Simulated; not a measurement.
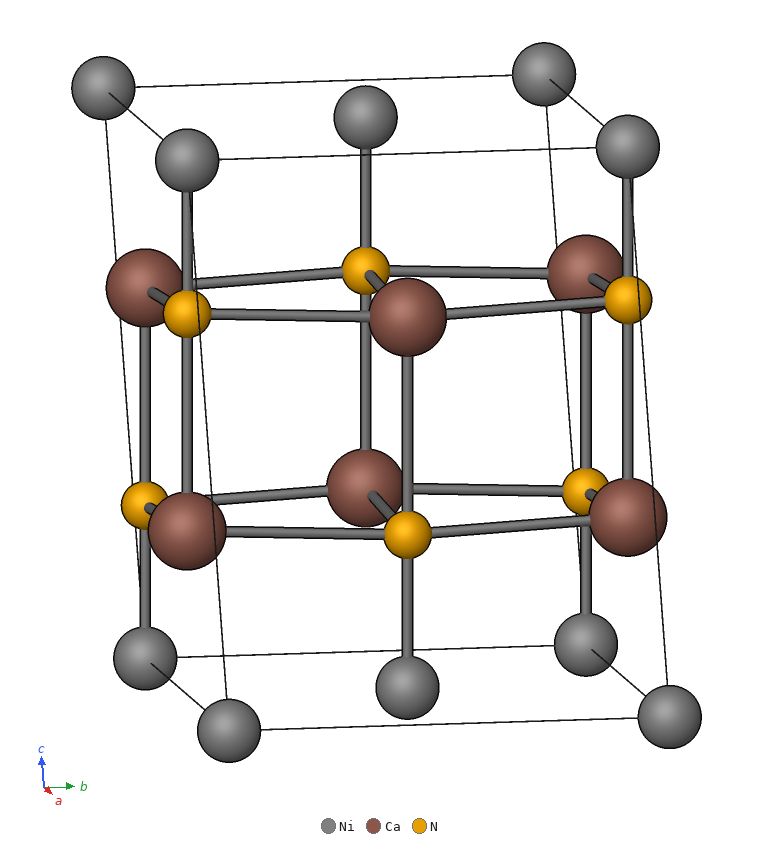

Structure drawing (ball-and-stick), viewed slightly off an axis. One cell (the run's own, in a reduced setting) is outlined, and atoms on its boundary appear in each equivalent place.

```xyz
10
Lattice="-3.5320 -3.5320 0.0000 -3.5320 3.5320 0.0000 1.7660 1.7660 -6.0289" Properties=species:S:1:pos:R:3 pbc="T T T"
Ni    0.0000    0.0000    0.0000
Ni   -3.5320    0.0000    0.0000
Ca   -1.7660   -1.7660   -1.8471
Ca   -1.7660    1.7660   -1.8471
Ca   -3.5320    0.0000   -4.1818
Ca    0.0000    0.0000   -4.1818
N    -1.7660   -1.7660   -4.3009
N    -1.7660    1.7660   -4.3009
N    -3.5320    0.0000   -1.7280
N     0.0000    0.0000   -1.7280
```

Level of theory: DFT, PAW plane waves, PBE+U. Settings were a kinetic-energy cutoff of 420 eV, k-points about 0.34 Å⁻¹ apart, Fermi-Dirac smearing of 0.07 eV, U_eff = 3.53 eV on Ni d, inter-site V terms, collinear spins.

**How large are the site moments, and how do they order?**

In the lowest state found: antiferromagnetic (within this cell). Site moments: 1 Ni +1.1 μB and 1 Ni −1.1 μB. The net spin moment of the whole cell is 0.0 μB.

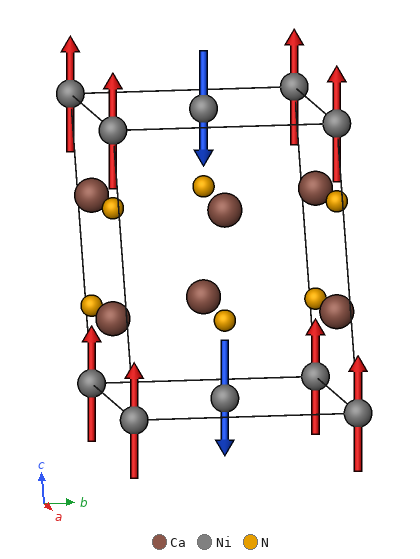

Arrows are the site magnetic moments above 0.25 μB (those induced on non-metal atoms are left out); longer means larger, and red and blue are up and down (without spin-orbit coupling the axis itself is arbitrary).

The picture shows a measured structure from the Crystallography Open Database, scaled to 96.7 % of the listed volume; the geometry isn't optimised. A calculation with the program used it as input.

At this level of theory the cell isn't at rest (compressed, at 5 GPa and force components up to 1.0 eV/Å), so its distances can differ from those at equilibrium, the more so the softer the solid, and its magnetic state may change on relaxation.

Time and hardware: the run behind this (10 atoms in its input) needed 4.4 min (wall time) on 2 threads (processor not recorded). The program was a development build.
